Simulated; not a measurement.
A point defect in ZrO2. A set of calculations on one system.

Supercell: a = 7.67 Å, b = 6.90 Å, c = 10.85 Å, α = 90.00°, β = 90.00°, γ = 90.00°.

Level of theory: DFT PBE, scalar-relativistic, plane waves, PAW.

Core electrons are frozen (PAW), so the maps are meaningful between the atoms, not at the nuclei.

## 1. The defect

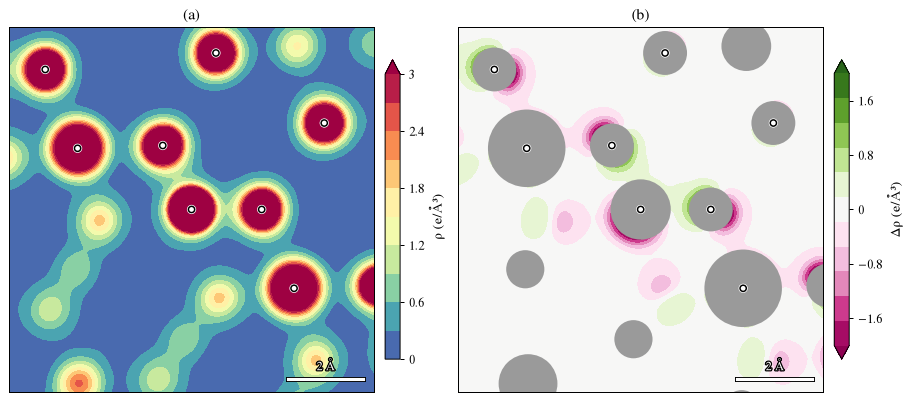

A point defect in ZrO2, in a 48-site supercell (relaxed): (a) valence pseudo-density and (b) its difference from the perfect crystal, on a plane through the defect site (centre) and two of its neighbours; periodic copies of the defect may show near the edges. Circles mark nuclei; grey discs cover the cores in (b).

Host space group Pnma; k mesh 2×2×1, Gaussian smearing of 0.05 eV; spin-polarised. The host cell comes from a database of computed structures, not from a measurement. Periodic copies of the defect are only 6.9 Å apart, so its states may overlap. The defect started at one place with small seeded moments; other sites and spin states weren't tried.

> Which defect is it: a zirconium vacancy, As on a zirconium site or interstitial Li?

As on a zirconium site: the site holds an atom whose density differs from that of its host twins. Counted by group (filled d shells left out), the cell holds 1 valence electron more than the perfect one.

## 2. Spin

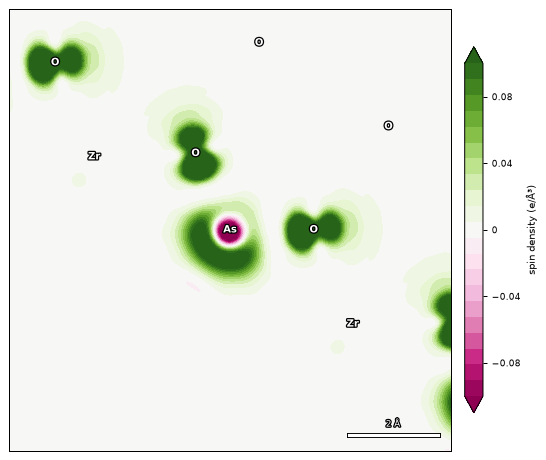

As on a zirconium site in ZrO2 (48-site supercell, relaxed). Spin density (up less down): a map on a plane through the defect site (centre) and two of its neighbours; periodic copies of the defect may show near the edges.

> How large is the moment, and where does it sit?

The supercell carries 1.0 μB. The unpaired spin is localised: about 90 % of it stands above the even share that like atoms far from the site hold, and about 55 % lies on the four atoms within 2.0 Å of the site, out of 48. The largest shares are on one O atom 2.2 Å from the site (25 %), the As atom at the site (20 %) and three O atoms 1.9 Å from the site (30 % together). Shares are sums over atomic cells sized by the Bader volumes.

## 3. States near the Fermi level

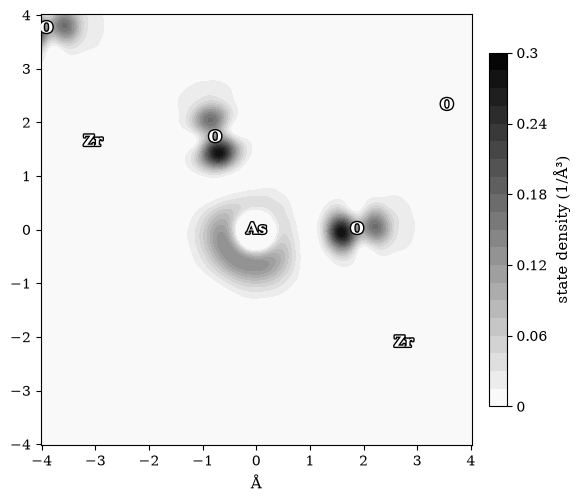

As on a zirconium site in ZrO2 (48-site supercell, relaxed). Density of the Kohn–Sham states between −0.36 and −0.09 eV from the Fermi level (set midway between the highest filled and lowest empty level), scaled to one electron: a map on a plane through the defect site (centre) and two of its neighbours; periodic copies of the defect may show near the edges.

> Describe this state.

The state is localised: about 85 % of it stands above the even share that like atoms far from the site hold, and about 50 % lies on the four atoms within 2.0 Å of the site, out of 48. The largest shares are on the As atom at the site (20 %), one O atom 2.2 Å from the site (20 %) and three O atoms 1.9 Å from the site (30 % together).
- Shares are sums over atomic cells sized by the Bader volumes.
- Projected on a minimal set of atomic orbitals, a measure other than the cells, its character is O 2p (60 %), As 4s (25 %) and Zr 4d (10 %).
- The window holds 1 spin-orbital, filled, all of one spin.
- The perfect supercell's gap on this k mesh is 4.2 eV (semilocal functionals narrow gaps, and a coarse mesh can miss the band edges).

## 4. Another window

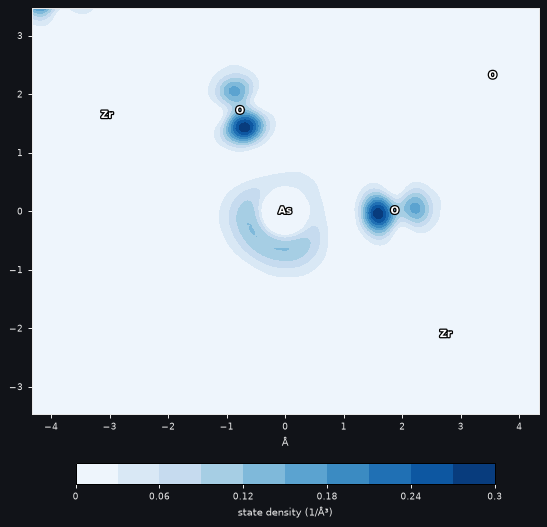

*As on a zirconium site in ZrO2 (48-site supercell, relaxed). Density of the Kohn–Sham states between +0.09 and +0.38 eV from the Fermi level (set midway between the highest filled and lowest empty level), scaled to one electron: a map on a plane through the defect site (centre) and two of its neighbours; periodic copies of the defect may show near the edges.*

> Describe this state.

The state is localised: about 85 % of it stands above the even share that like atoms far from the site hold, and about 50 % lies on the four atoms within 2.0 Å of the site, out of 48. The largest shares are on one O atom 2.2 Å from the site (20 %), the As atom at the site (20 %) and three O atoms 1.9 Å from the site (30 % together). Shares are sums over atomic cells sized by the Bader volumes. Projected on a minimal set of atomic orbitals, a measure other than the cells, its character is O 2p (55 %), As 4s (25 %) and Zr 4d (15 %). The window holds 1 spin-orbital, empty, all of one spin. The perfect supercell's gap on this k mesh is 4.2 eV (semilocal functionals narrow gaps, and a coarse mesh can miss the band edges).

## 5. Changing the charge

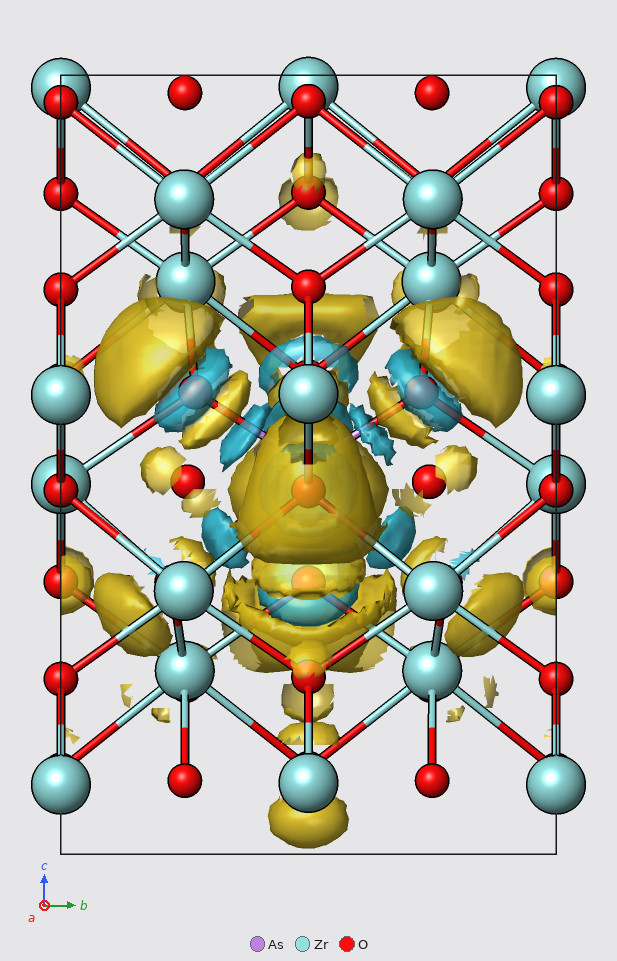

As on a zirconium site in ZrO2 (48-site supercell, charge +1 at the neutral defect's positions). Change of density from the neutral defect, for each electron removed, positive where density is lost: yellow surfaces at +0.006 and cyan ones at −0.006 1/Å³, in the supercell (defect at the centre) seen along the a axis (the regions close to the nuclei are left out). Cores are masked to 0.8 Å (As), 1.0 Å (Zr) and 0.6 Å (O).

Host space group Pnma; k mesh 2×2×1, Gaussian smearing of 0.05 eV; spin-polarised; the charge is compensated by a uniform background, with no correction for the cell's size. The host cell comes from a database of computed structures, not from a measurement. Periodic copies of the defect are only 6.9 Å apart, so its states may overlap. The defect started at one place with small seeded moments; other sites and spin states weren't tried.

> Where does the charge come from or go?

The map is the change of the whole density, so it holds the host's screening as well as the carrier: about 30 % of it stands above the even share that like atoms far from the site hold, and about 25 % lies on the four atoms within 2.0 Å of the site, out of 48. The largest shares are on the As atom at the site (10 %), one O atom 2.2 Å from the site (10 %) and three O atoms 1.9 Å from the site (15 % together).
- Shares are sums over atomic cells sized by the Bader volumes.
- The moment goes from 1.0 to 0.0 μB.
- The moment changes by about one μB, so the electron removed is of one spin; this alone doesn't say whether it belongs to the defect or to a host band.

Time and hardware: 5 timed runs behind this (inputs of 48 atoms) needed 16 s to 7.6 min of wall time each (median 5.1 min), on 4 threads of Intel Xeon at 2.5 GHz (Skylake/Cascade Lake). Launch command: `dft run input.yaml --threads 4 --pin off --max-ram 10240MiB --backend cpu --events-out ev --progress --plain --runs-dir out`. The machines were shared, so the times are rough. The program was a development build.
